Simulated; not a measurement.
A series of calculations on PtSe$_{2}$

### Relaxation

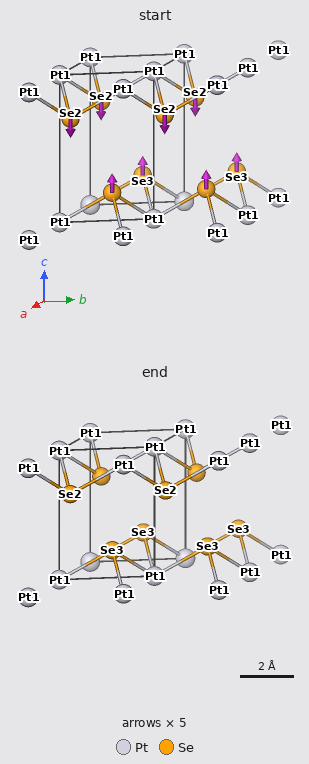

The structure of solid PtSe$_{2}$ (set up in P-3m1) before (top) and after (bottom) a relaxation, at one scale. The purple arrows give the displacements (the part carried along by the change of the cell is left out), 5 times their true length.

Style: ball-and-stick. Shown: the cell of the calculation, repeated 2 × 2 × 1 with one cell outlined, slightly off an axis.

Case: relaxed at 3 GPa.

All numbers below come from DFT r2SCAN, scalar-relativistic, plane waves, PAW.

Input file:
```yaml
crystal:
  lattice:
    - [3.6826131935, 0.0, 0.0]
    - [-1.8413065968, 3.1892365778, 0.0]
    - [0.0, 0.0, 5.76724547]
  atoms:
    - { symbol: Pt, position: [0.0, 0.0, 0.0] }
    - { symbol: Se, position: [0.6666666667, 0.3333333333, 0.774792565] }
    - { symbol: Se, position: [0.3333333333, 0.6666666667, 0.225207435] }
basis:
  ecutwfc: 500
kpoints:
  mp_grid: { grid: [12, 12, 6] }
hamiltonian:
  xc: r2scan
scf:
  occupations: { method: gaussian, width: 0.02 }
output:
  forces: true
  stress: true
  eigenvalues: true
  write_density: true
  write_potential: true
  elf: true
  volumetric_format: npy
relax:
  adjacent_minimum: "off"
  f_tol: 0.008
  max_steps: 50
  cell: { stress_tol: 0.08, p_target: 3.0 }
```

Command:
```bash
dft run input.yaml --threads 1 --pin off --max-ram 2560MiB --backend cpu --events-out ev --progress --plain --runs-dir out
```

Q: What changed between the two?

A: The largest moves relative to the cell, 0.15 Å, are those of Se2 and Se3. Se2 goes along −c. Pt stays in place. The drawn cell changes as follows: a = b 3.683 → 3.730 Å (+1.3 %), c 5.767 → 5.050 Å (−12.4 %); the volume changes by −10.2 %. Some distances before and after: Se2–Se3 3.817 → 3.278 Å, Pt1–Se2 2.491 → 2.510 Å. The space group stays P-3m1 (No. 164). Over 6 accepted moves (7 points after the start) the energy rises by 44.2 meV per cell of the calculation. With the target pressure of 3 GPa, the enthalpy E + pV changes by −85.0 meV per cell of the calculation. Largest force component: 0.38 eV/Å at the start, under 0.0001 eV/Å at the end. The pressure goes from 3.35 to 2.99 GPa. The SCF was repeated once at an unchanged geometry on a basis and grid sized afresh for the cell, which shifted the energy by 0.5 meV per cell of the calculation at most. The run took 3.3 min on 1 thread of Intel(R) Xeon(R) Processor @ 2.70GHz, on a shared host, peak memory 0.67 GiB.

Limits of the set-up: without a dispersion correction the spacing of layers or molecules that only dispersion holds together is unreliable.

### Relaxation

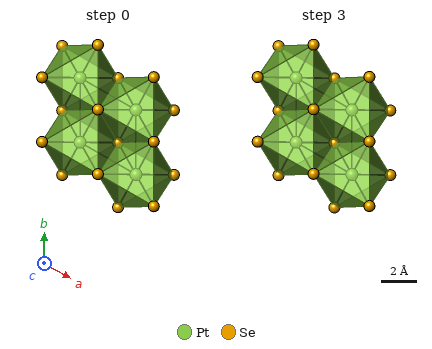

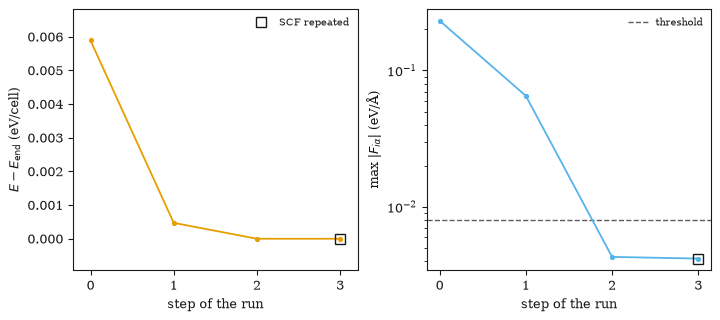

First and last geometry of a relaxation of crystalline PtSe2 (set up in P-1), with the history of the run. The picture is a polyhedral view of the cell of the calculation, seen along the c axis.

Case: shear of c along a, cell held, atoms relaxed: +6.0 %.

All numbers below come from DFT r2SCAN, scalar-relativistic, plane waves, PAW.

Input file:
```yaml
crystal:
  lattice:
    - [3.7174822809, 0.0, 0.0]
    - [-1.8587411405, 3.2194340934, 0.0]
    - [0.3493111829, 0.0, 5.8218530478]
  atoms:
    - { symbol: Pt, position: [0.0, 0.0, 0.0] }
    - { symbol: Se, position: [0.6802672984, 0.3332496948, 0.7748406369] }
    - { symbol: Se, position: [0.3197327016, 0.6667503052, 0.2251593631] }
basis:
  ecutwfc: 500
kpoints:
  mp_grid: { grid: [12, 12, 6] }
hamiltonian:
  xc: r2scan
scf:
  occupations: { method: gaussian, width: 0.02 }
output:
  forces: true
  stress: true
  eigenvalues: true
relax:
  adjacent_minimum: "off"
  f_tol: 0.008
  max_steps: 40
```

Run as
```bash
dft run input.yaml --threads 1 --pin off --max-ram 2560MiB --backend cpu --events-out ev --progress --plain --runs-dir out
```

Read the history and describe the run.

It converged. The largest moves, 0.025 Å, are those of Se2 and Se3. Se3 goes along −a. Pt stays in place. The lattice vectors keep their values. Near-neighbour distances that change, for instance: Pt1–Se2 2.536 → 2.516 Å, Pt1–Se2 (another image) 2.494 → 2.513 Å. Over 2 accepted moves (3 points after the start) the energy falls by 5.9 meV per cell of the calculation. The largest force component goes from 0.23 to 0.0042 eV/Å. 1 step only repeated the SCF at the same geometry.

Limits of the set-up: without a dispersion correction the spacing of layers or molecules that only dispersion holds together is unreliable.

### A change

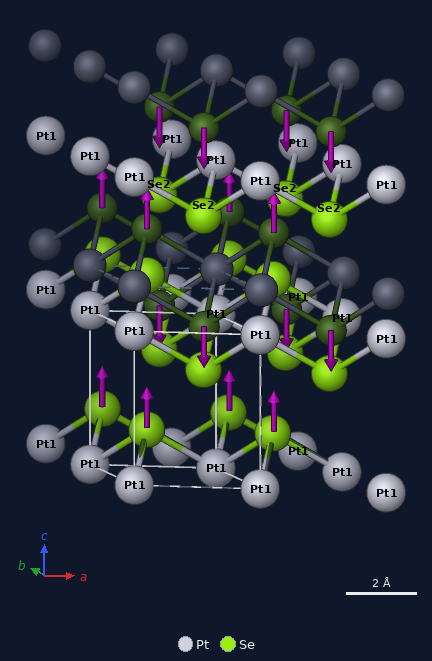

Crystalline PtSe$_{2}$ (set up in P-3m1), drawn pale, and a changed version of it, drawn solid. The purple arrows show how the atoms are displaced (without the part that the change of the cell carries along), magnified 5 times. Style: ball-and-stick. Shown: the cell of the calculation, repeated 2 × 2 × 2 with one cell outlined, slightly off an axis.

Level of theory: DFT r2SCAN, scalar-relativistic, plane waves, PAW. (plane-wave cutoff 500 eV; occupations gaussian; no spin polarisation) The k-mesh is chosen for each cell (12×12×6, 12×12×10). Smearing widths differ between the runs.

Question: Describe the change and its computed effect.

Answer: The crystal is put under a hydrostatic pressure of 15 GPa. Cell and atoms are relaxed at that pressure. The volume changes by −23.8 %, with a = b 3.717 → 3.686 Å (−0.8 %), c 5.822 → 4.510 Å (−22.5 %). The largest moves relative to the cell, 0.24 Å, are those of Se atoms. Pt stays in place. Near-neighbour distances before and after: Pt–Se 2.515 → 2.473 Å. The space group stays P-3m1 (No. 164). It costs 145 meV per atom. (The two runs use different k-meshes.) The pressure goes from 0.0 to 15.0 GPa.

Limits of the set-up: without a dispersion correction the spacing of layers or molecules that only dispersion holds together is unreliable.

### A change

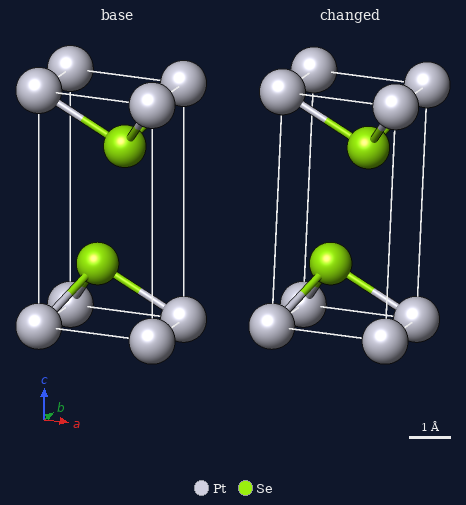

Left: solid PtSe2 (set up in P-3m1). Right: the same structure after one change, at the same scale. Style: ball-and-stick. Shown: the cell of the calculation, slightly off an axis.

All numbers below come from an electronic-structure code, DFT r2SCAN, scalar-relativistic, plane waves, PAW. Settings: plane-wave cutoff 500 eV; k-point mesh 12 × 12 × 6; occupations gaussian; smearing width 0.02 eV; no spin polarisation.

### What distinguishes the right structure from the left one?

Shear of c along a, +6.0 %, is applied. The cell is then held and the atoms relaxed.

### And its effect?

It costs 1.9 meV per atom. The pressure goes from 0.0 to 0.1 GPa. The principal stresses (compression positive) are 0.7 GPa along [2 1 −1], −0.1 GPa roughly along [1 2 1], −0.4 GPa along [2 −2 1]. The drawn cell changes at constant volume: a = b unchanged at 3.717 Å, c 5.822 → 5.832 Å (+0.2 %), α 90.0° → 91.7°, β 90.0° → 86.6°. The largest moves relative to the cell, 0.076 Å, are those of Se atoms. Pt stays in place. The space group (tolerance 0.01 Å) goes from P-3m1 (No. 164) to P-1 (No. 2).

Limits of the set-up: without a dispersion correction the spacing of layers or molecules that only dispersion holds together is unreliable.
